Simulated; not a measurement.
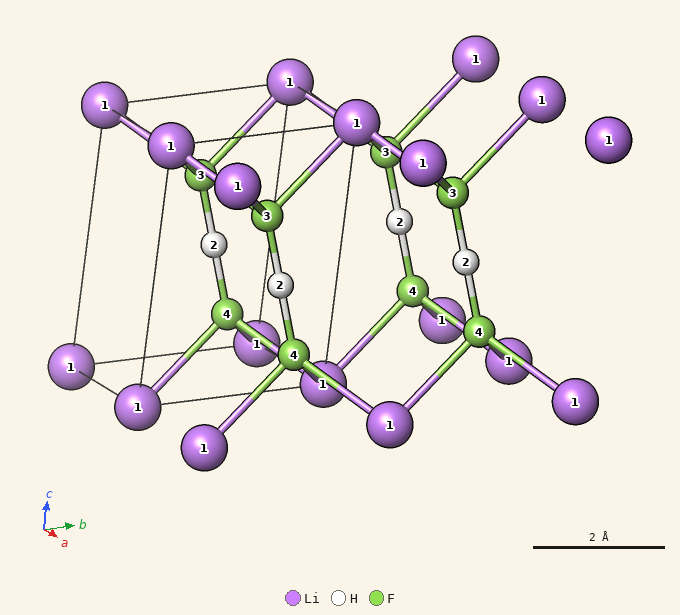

*The structure as given in the input (ball-and-stick view of the reduced cell, repeated 2 × 2 × 1, seen slightly off an axis; atoms are numbered from 1 in the order of the input).*

Near neighbours in the crystal (not all of them lie inside the picture): Li has 6 F at 1.99 Å; H has 2 F at 1.13 Å; F has 1 H at 1.13 Å and 3 Li at 1.99 Å.

# GW calculation, with input and output: LiHF₂ (part 1 of 2)

- system: LiHF₂ (4 atoms in the cell)
- method: G0W0 on r2SCAN, plane waves, PAW, no spin polarisation

The structure derives from a Materials Project entry. The geometry comes from this level: r2scan-rvv10. It belongs to a series of runs on one base structure; here: bands and screening cutoff. Figures and captions count atoms from 1; the log counts them from 0 in places.

Log:
```
Engine: dft, aarch64-unknown-linux-gnu
Pseudopotentials: kind: paw
Pseudopotential: Li, paw, valence charge 3, recommended cutoff 500 eV (meta_gga), Li.paw
Pseudopotential: H, paw, valence charge 1, recommended cutoff 500 eV (meta_gga), H.paw
Pseudopotential: F, paw, valence charge 7, recommended cutoff 500 eV (meta_gga), F.paw
Functional definition: r2SCAN
  parameter k0 = 0.174
  parameter k1 = 0.065
  parameter a1 = 4.9479
  exchange = r2scan_x(k0 = k0, k1 = k1, a1 = a1)
  correlation = r2scan_c
Crystal: 4 atoms, lattice volume = 32.568 Å³
Basis set: ecut = 500 eV, 861 PW (Γ), exchange–correlation on 96×96×180 points (64 copies of the dense FFT grid, shifted against one another)
Bands: 13, of which v1, the nominal top of the filled ones, is band 9 counted from 1 (8 counted from 0)
Symmetry: 4 space group operations
Space group: C2/m (ITA 12), of the structure as read, at distance tolerance 3.2e-5 Å
k-points: 47 of 144
Non-local potential: Li, projectors of the file, l = 0: 3, l = 1: 2, l = 2: 1
Non-local potential: H, projectors of the file, l = 0: 2, l = 1: 1
Non-local potential: F, projectors of the file, l = 0: 2, l = 1: 2, l = 2: 1
PAW form: soft (Blöchl's): semilocal exchange-correlation on the pseudo side does not see the compensation charge
PAW frozen core: F, regenerated for the run's functional (the file was generated under x = pbe(κ = 0.804, μ = 0.2195149727645171), c = pbe(β = 0.06672455060314922))
PAW one-centre angular grid: Li, 302 points (default); XC on 327 of its mesh's 2665 points in the sphere
PAW one-centre angular grid: H, 302 points (default); XC on 160 Gauss nodes
PAW one-centre angular grid: F, 302 points (default); XC on 160 Gauss nodes
Initial density: superposition of atomic densities (neutral atoms: chi_scale 0, normalization atom), corrected by the library's trained network
Initial wavefunctions: pseudopotential atomic-orbital guess
Functional: x = r2scan, c = r2scan; τ floored in thin density (d = 2e-4 eV/Å³)
SCF iter   1: F=—  HF=-1844.571095 eV  |F-HF|=—  |Δ(HF+E_count)|=         —  Δρ=7.69e-3  dr2=1.46e-2  dr2_τ=8.67e-2  ethr=1.77e-3  ⟨swp⟩=4.3  Hψ=3108  notcnv=0  defer=66
preconditioner: auto → none  [insulator: Δε(μ)=9.425 eV  Ē_g=22.810 eV  n_scr=2 (ndim 8)  ℏωp=26.0 eV  f_vac=0.088  ε∞_Penn≈2.3]
SCF iter   2: F=—  HF=-1844.624665 eV  |F-HF|=—  |Δ(HF+E_count)|=   5.36e-2  Δρ=4.16e-3  dr2=1.32e-3  dr2_τ=5.17e-4  ethr=8.12e-5  ⟨swp⟩=3.0  Hψ=1562  notcnv=0  defer=94
SCF iter   3: F=—  HF=-1844.624855 eV  |F-HF|=—  |Δ(HF+E_count)|=   1.90e-4  Δρ=1.57e-3  dr2=2.99e-4  dr2_τ=5.59e-5  ethr=7.32e-6  ⟨swp⟩=2.0  Hψ=970  notcnv=0  defer=94
SCF iter   4: F=—  HF=-1844.624926 eV  |F-HF|=—  |Δ(HF+E_count)|=   7.15e-5  Δρ=6.06e-4  dr2=4.57e-5  dr2_τ=7.06e-6  ethr=1.66e-6  ⟨swp⟩=2.0  Hψ=694  notcnv=0  defer=92
SCF iter   5: F=—  HF=-1844.624934 eV  |F-HF|=—  |Δ(HF+E_count)|=   8.09e-6  Δρ=1.11e-4  dr2=1.82e-6  dr2_τ=2.15e-7  ethr=2.54e-7  ⟨swp⟩=1.3  Hψ=664  notcnv=0
SCF iter   6: F=-1844.624935 eV  HF=-1844.624935 eV  |F-HF|=1.80e-8  |Δ(HF+E_count)|=   4.78e-7  Δρ=1.56e-5  dr2=2.88e-8  dr2_τ=3.50e-9  ethr=5.56e-10  ⟨swp⟩=3.9  Hψ=2786  notcnv=0
SCF 1 converged in 6 iterations: F = -1844.624935 eV  dr2 = 2.88e-8
  greatest PAW one-centre occupation: 0.999 electrons in one spin orbital (limit 2), on the Li atom at site 0 (counted from 0), in its partial waves of l = 0
```

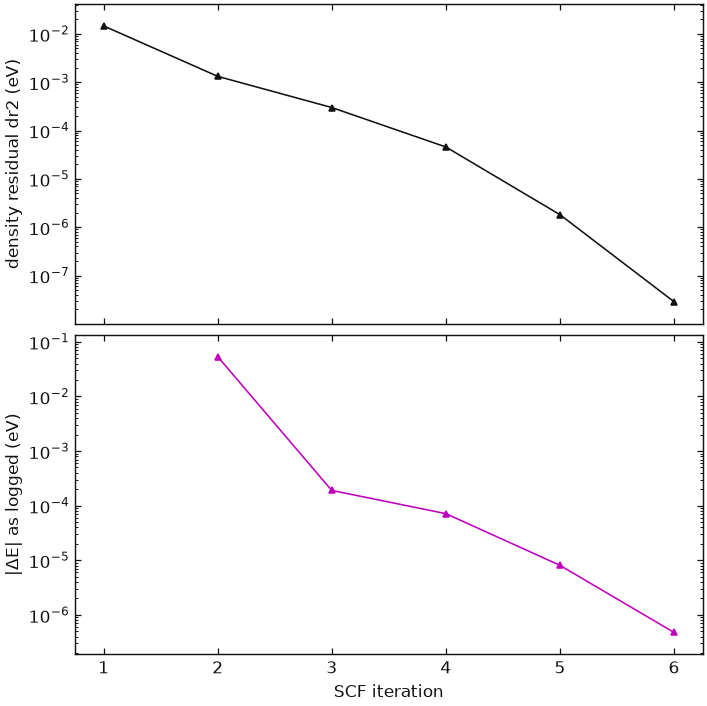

*Convergence of the self-consistent field: density residual dr2 and size of the energy change against the SCF iteration.*

The residual falls at every step.

```
NSCF: frozen V_eff on 47 k-points
G₀W₀ screening: q 1/47
G₀W₀ screening: q 2/47 (q-point 4)
G₀W₀ screening: q 3/47 (q-point 5)
G₀W₀ screening: q 4/47 (q-point 6)
G₀W₀ screening: q 5/47 (q-point 7)
G₀W₀ screening: q 6/47 (q-point 8)
G₀W₀ screening: q 7/47 (q-point 9)
G₀W₀ screening: q 8/47 (q-point 10)
G₀W₀ screening: q 9/47 (q-point 11)
G₀W₀ screening: q 10/47 (q-point 13)
G₀W₀ screening: q 11/47 (q-point 19)
G₀W₀ screening: q 12/47 (q-point 20)
G₀W₀ screening: q 13/47 (q-point 21)
G₀W₀ screening: q 14/47 (q-point 22)
G₀W₀ screening: q 15/47 (q-point 23)
G₀W₀ screening: q 16/47 (q-point 24)
G₀W₀ screening: q 17/47 (q-point 25)
G₀W₀ screening: q 18/47 (q-point 26)
G₀W₀ screening: q 19/47 (q-point 27)
G₀W₀ screening: q 20/47 (q-point 28)
G₀W₀ screening: q 21/47 (q-point 29)
G₀W₀ screening: q 22/47 (q-point 30)
G₀W₀ screening: q 23/47 (q-point 32)
G₀W₀ screening: q 24/47 (q-point 38)
G₀W₀ screening: q 25/47 (q-point 39)
G₀W₀ screening: q 26/47 (q-point 40)
G₀W₀ screening: q 27/47 (q-point 41)
G₀W₀ screening: q 28/47 (q-point 43)
G₀W₀ screening: q 29/47 (q-point 2)
G₀W₀ screening: q 30/47 (q-point 12)
G₀W₀ screening: q 31/47 (q-point 14)
G₀W₀ screening: q 32/47 (q-point 15)
G₀W₀ screening: q 33/47 (q-point 16)
G₀W₀ screening: q 34/47 (q-point 17)
G₀W₀ screening: q 35/47 (q-point 18)
G₀W₀ screening: q 36/47 (q-point 31)
G₀W₀ screening: q 37/47 (q-point 33)
G₀W₀ screening: q 38/47 (q-point 34)
G₀W₀ screening: q 39/47 (q-point 35)
G₀W₀ screening: q 40/47 (q-point 36)
G₀W₀ screening: q 41/47 (q-point 37)
G₀W₀ screening: q 42/47
G₀W₀ screening: q 43/47 (q-point 44)
G₀W₀ screening: q 44/47 (q-point 46)
G₀W₀ screening: q 45/47 (q-point 3)
G₀W₀ screening: q 46/47 (q-point 45)
G₀W₀ screening: q 47/47
G₀W₀ self-energy: k 1/46
G₀W₀ self-energy: k 2/46
G₀W₀ self-energy: k 3/46
G₀W₀ self-energy: k 4/46
G₀W₀ self-energy: k 5/46
G₀W₀ self-energy: k 6/46
G₀W₀ self-energy: k 7/46
G₀W₀ self-energy: k 8/46
G₀W₀ self-energy: k 9/46
G₀W₀ self-energy: k 10/46
G₀W₀ self-energy: k 11/46
G₀W₀ self-energy: k 12/46
G₀W₀ self-energy: k 13/46
G₀W₀ self-energy: k 14/46
G₀W₀ self-energy: k 15/46
G₀W₀ self-energy: k 16/46
G₀W₀ self-energy: k 17/46
G₀W₀ self-energy: k 18/46
G₀W₀ self-energy: k 19/46
G₀W₀ self-energy: k 20/46
G₀W₀ self-energy: k 21/46
G₀W₀ self-energy: k 22/46
G₀W₀ self-energy: k 23/46
G₀W₀ self-energy: k 24/46
G₀W₀ self-energy: k 25/46
G₀W₀ self-energy: k 26/46
G₀W₀ self-energy: k 27/46
G₀W₀ self-energy: k 28/46
G₀W₀ self-energy: k 29/46
G₀W₀ self-energy: k 30/46
G₀W₀ self-energy: k 31/46
G₀W₀ self-energy: k 32/46
G₀W₀ self-energy: k 33/46
G₀W₀ self-energy: k 34/46
G₀W₀ self-energy: k 35/46
G₀W₀ self-energy: k 36/46
G₀W₀ self-energy: k 37/46
G₀W₀ self-energy: k 38/46
G₀W₀ self-energy: k 39/46
G₀W₀ self-energy: k 40/46
G₀W₀ self-energy: k 41/46
G₀W₀ self-energy: k 42/46
G₀W₀ self-energy: k 43/46
G₀W₀ self-energy: k 44/46
G₀W₀ self-energy: k 45/46
G₀W₀ self-energy: k 46/46
NSCF: frozen V_eff on 1 k-points
NSCF: frozen V_eff on 1 k-points
NSCF: frozen V_eff on 1 k-points
SCF converged after 6 iterations
Free energy (F): -1844.624935 eV
Harris-Foulkes:  -1844.624935 eV  (|F-HF|=1.80e-8)
Internal energy: -1844.624935 eV  (E = F + TS)
E sigma→0 (E₀):  -1844.624935 eV
Fermi energy:    -1.432861 eV
--- Per-component energies (eV) ---
  E_band       = -214.897861
  E_kinetic    = 453.599541
  E_local      = -1357.202476  (includes V_loc(G=0)·N_el)
  E_nonlocal   = 114.141926
  E_hartree    = 486.657709
  E_xc         = -178.705510
  E_vxc        = -261.962931  (∫ρ·V_xc dr)
  E_paw        = -428.924391  (= ΣΔE_a)
  E_vpaw       = -156.067284  (= ΣTr[D̂ρ^β])
  E_aug_tail   = 0.001727  (compensation charges beyond the density's cutoff)
  E_vtau       = 19.278365  (kinetic-family band-sum trace: ∫τ·v_τ [+ j·A + Jᵃ·Aᵃ] dr)
  E_ewald      = -934.130677
  E_core_change = -0.062783  (= ΣΔE_core)
  E_smearing   = -0.000000  (= −TS)
  E_closure    = -0.000000  (closes the sum)
  Σ components = -1844.624935   (vs F -1844.624935, Δ=0.00e0)
--- Band table (eV; the first three rows and the last of 47) ---
  k-point 0: bands = ["-42.8919", "-23.6957", "-22.2164", "-7.2855", "-1.8473", "-1.8472", "-1.6421", "-1.6419", "-1.6246", "7.8020", "12.8949", "16.9770", "18.4161"]
  k-point 1: bands = ["-42.8918", "-23.5891", "-22.3666", "-6.8139", "-2.3234", "-1.9688", "-1.9687", "-1.5138", "-1.5138", "8.3102", "12.3548", "16.7082", "19.7818"]
  k-point 2: bands = ["-42.8917", "-23.4499", "-22.5486", "-6.1741", "-3.1654", "-2.0430", "-2.0428", "-1.4330", "-1.4329", "8.7685", "12.1751", "15.8917", "19.9785"]
  k-point 46: bands = ["-42.8622", "-23.3727", "-22.0786", "-6.7689", "-3.9444", "-2.9202", "-2.1762", "-2.0744", "-1.8726", "11.4682", "13.4147", "16.3466", "18.1129"]
--- G₀W₀: contour deformation, 5 samples at zero and on the imaginary axis and 3 off it, 144 q-points, 122 empty bands' worth ---
  eigenvalues of the whole cell's RPA ε∞ on this k-mesh (on a slab, of 1 + 4πα/V) = 1.7096, 1.7097, 1.9698; static W/v taken at q = 0 is 0.560107
  gw.qp_kpoints: band_edges: 46 of 47 stored k-points solved, in 1 pass; an edge of the gap read off the rows below is read off those points alone
    valence top: of the k-points left out ik 28 came nearest to being solved in a further pass, in band 9 (counted from 1, as in the quasiparticle table): it holds the edge there only if its correction is more favourable than any solved in that band by at least 0.362 eV; those differ by 0.243 eV
    conduction bottom: of the k-points left out ik 28 came nearest to being solved in a further pass, in band 10 (counted from 1, as in the quasiparticle table): it holds the edge there only if its correction is more favourable than any solved in that band by at least 4.359 eV; those differ by 0.517 eV
    ik  band        ε_KS         Σx   Σc(E_QP)       V_xc       Z   E_QP_lin       E_QP  E_QP is
     0     8     -1.6419   -32.3480     4.9658   -24.9566  0.8358    -4.1046    -4.0675  root
     0     9     -1.6246   -32.1145     4.2986   -25.5957  0.8445    -3.8713    -3.8449  root
     0    10      7.8020    -6.5105    -2.8760   -10.9269  0.9065     9.3498     9.3424  root
     0    11     12.8949    -3.9298    -3.2322    -8.6007  0.9067    14.3413    14.3337  root
     1     8     -1.5138   -32.4516     4.9557   -25.0960  0.8360    -3.9496    -3.9137  root
     1     9     -1.5138   -32.4516     4.9557   -25.0960  0.8360    -3.9496    -3.9137  root
     1    10      8.3102    -6.4180    -2.8534   -10.8438  0.9052     9.8905     9.8826  root
     1    11     12.3548    -5.2184    -3.2171    -9.9589  0.9032    13.8867    13.8781  root
     2     8     -1.4330   -32.5271     4.9517   -25.1888  0.8362    -3.8549    -3.8196  root
     2     9     -1.4329   -32.5271     4.9512   -25.1890  0.8362    -3.8551    -3.8198  root
     2    10      8.7685    -5.6468    -2.8696   -10.0742  0.9058    10.3342    10.3263  root
     2    11     12.1751    -7.2529    -3.2024   -12.1237  0.8966    13.8544    13.8435  root
     3     8     -1.7119   -32.0245     4.4331   -25.3057  0.8426    -4.0268    -3.9975  root
     3     9     -1.5719   -32.4149     4.9607   -25.0451  0.8359    -4.0173    -3.9809  root
     3    10      8.7494    -7.2608    -2.8374   -11.7672  0.9020    10.4275    10.4184  root
     3    11     13.5343    -4.7048    -3.2471    -9.4961  0.9021    15.0878    15.0785  root
     4     8     -1.8588   -31.8571     4.8988   -24.4890  0.8365    -4.3670    -4.3281  root
     4     9     -1.4513   -32.5340     4.9558   -25.1873  0.8361    -3.8777    -3.8422  root
     4    10      9.4415    -6.7535    -2.8320   -11.2726  0.9013    11.1383    11.1287  root
     4    11     12.7663    -6.6805    -3.2290   -11.5857  0.8967    14.4536    14.4425  root
     5     8     -1.7160   -32.0755     4.9043   -24.7293  0.8366    -4.1954    -4.1578  root
     5     9     -1.5622   -32.3606     4.9517   -24.9976  0.8360    -4.0098    -3.9734  root
     5    10      9.4128    -6.4770    -2.8475   -10.9885  0.9022    11.0862    11.0768  root
     5    11     12.7946    -7.0277    -3.2211   -11.9568  0.8953    14.5143    14.5026  root
     6     8     -1.8048   -31.8976     4.3874   -25.2240  0.8431    -4.1202    -4.0910  root
     6     9     -1.7997   -32.0709     4.9448   -24.6673  0.8358    -4.2971    -4.2585  root
     6    10      8.7374    -7.0638    -2.8486   -11.5669  0.9026    10.4007    10.3918  root
     6    11     13.4912    -5.0045    -3.2402    -9.8157  0.9010    15.0720    15.0623  root
     7     8     -2.1201   -31.4297     4.3944   -24.6737  0.8428    -4.5137    -4.4816  root
     7     9     -1.5710   -32.3913     4.9579   -25.0167  0.8360    -4.0244    -3.9877  root
     7    10     11.0294    -7.8467    -2.9063   -12.6367  0.8948    12.9264    12.9132  root
     7    11     13.9701    -5.1820    -3.2751   -10.0681  0.8990    15.5917    15.5811  root
     8     8     -2.2165   -31.3244     4.6815   -24.1612  0.8389    -4.7366    -4.6980  root
     8     9     -1.5805   -32.3606     4.9556   -24.9854  0.8360    -4.0369    -4.0000  root
     8    10     11.2538    -6.4307    -2.9140   -11.1053  0.8989    13.0259    13.0144  root
     8    11     13.7117    -7.3648    -3.2746   -12.4569  0.8907    15.5432    15.5291  root
     9     8     -2.0198   -31.6250     4.4844   -24.7757  0.8418    -4.4173    -4.3846  root
     9     9     -1.8572   -31.9890     4.9535   -24.5718  0.8355    -4.3599    -4.3209  root
     9    10     10.5316    -6.5307    -2.9634   -11.2199  0.9008    12.2679    12.2575  root
     9    11     14.1244    -6.4656    -3.1990   -11.4355  0.8927    15.9088    15.8953  root
    10     8     -1.8358   -32.0552     4.9582   -24.6392  0.8355    -4.3325    -4.2937  root
    10     9     -1.7069   -32.0200     4.3625   -25.3952  0.8436    -3.9974    -3.9692  root
    10    10     10.3319    -7.3463    -2.9491   -12.0869  0.8986    12.1347    12.1235  root
    10    11     14.8204    -4.3621    -3.2022    -9.1162  0.8996    16.3825    16.3723  root
    11     8     -2.4156   -30.9210     4.3629   -24.1402  0.8430    -4.8679    -4.8334  root
    11     9     -1.5871   -32.3655     4.9579   -24.9840  0.8360    -4.0477    -4.0107  root
    11    10     13.3042    -5.9126    -2.8932   -10.5293  0.8965    15.0399    15.0277  root
    11    11     13.9384    -6.5248    -3.2828   -11.7335  0.8934    15.8806    15.8643  root
    12     8     -1.9991   -31.6316     4.4429   -24.8356  0.8423    -4.3841    -4.3522  root
    12     9     -1.7484   -32.1438     4.9556   -24.7381  0.8357    -4.2368    -4.1985  root
    12    10     12.1823    -5.9876    -3.2212   -10.9450  0.9003    13.9298    13.9185  root
    12    11     13.3697    -6.1507    -2.8871   -10.7891  0.8952    15.1337    15.1210  root
    13     8     -2.0745   -31.7703     4.9616   -24.3243  0.8350    -4.5993    -4.5589  root
    13     9     -1.8712   -31.7848     4.3317   -25.1687  0.8439    -4.1844    -4.1555  root
    13    10     11.4654    -5.9254    -3.1918   -10.8202  0.9021    13.1786    13.1683  root
```

Time and hardware: the run behind this (4 atoms in its input) needed 5.8 min on 2 threads of Arm Neoverse N1, with a peak memory of 0.61 GiB. Launch command: `dft run input.yaml --threads 2 --pin off --max-ram 3686MiB --backend cpu --events-out ev --progress --plain --runs-dir out`. The host was shared, and the program was a development build.
